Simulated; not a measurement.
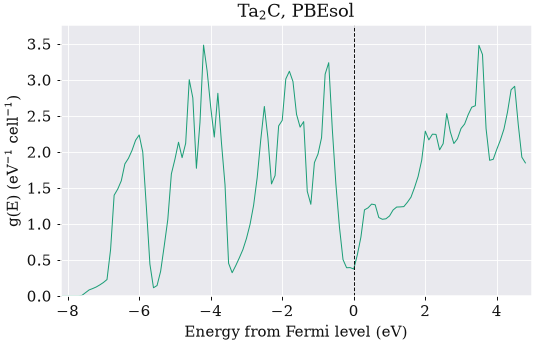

Density of states. Energies are counted from the Fermi level.

Calculation on CdI2-type Ta₂C, space group P-3m1 (No. 164), 3 atoms in the cell; a = 3.106 Å, c = 4.946 Å (hexagonal axes).

Computed with an electronic-structure code: PBEsol, built-in PAW, no spin polarisation, no spin-orbit coupling, 8×8×6 k mesh in the self-consistent step, 420 eV cutoff, Fermi-Dirac smearing of 0.05 eV.

Q: Metal or insulator, and how many states lie at the Fermi level?

A: It is a metal. The density of states is about 0.43 per eV and cell at the Fermi level (mean within 0.1 eV) and changes fast nearby: within 0.3 eV it runs from 0.37 to 1.2 per eV and cell.

The density of states comes from the program's own step for it, whose mesh and broadening can differ from those of the self-consistent step. Spin-orbit coupling is left out, which matters for Ta. The PAW data sets were made with another functional. The k mesh is thin for a metal, so its Fermi level is uncertain. The cell is at −3 GPa in this functional. The k mesh is thin for a density of states, so fine features aren't converged.

Run time: the run behind this (3 atoms in its input) took 2.3 s (wall time) on 2 threads of Arm Neoverse V2, with a peak memory of 0.33 GiB. The command was `dft run input.yaml --threads 2 --pin off --max-ram 5632MiB --backend cpu --events-out ev --progress --plain --runs-dir out`. The host was shared, and the program was a development build.
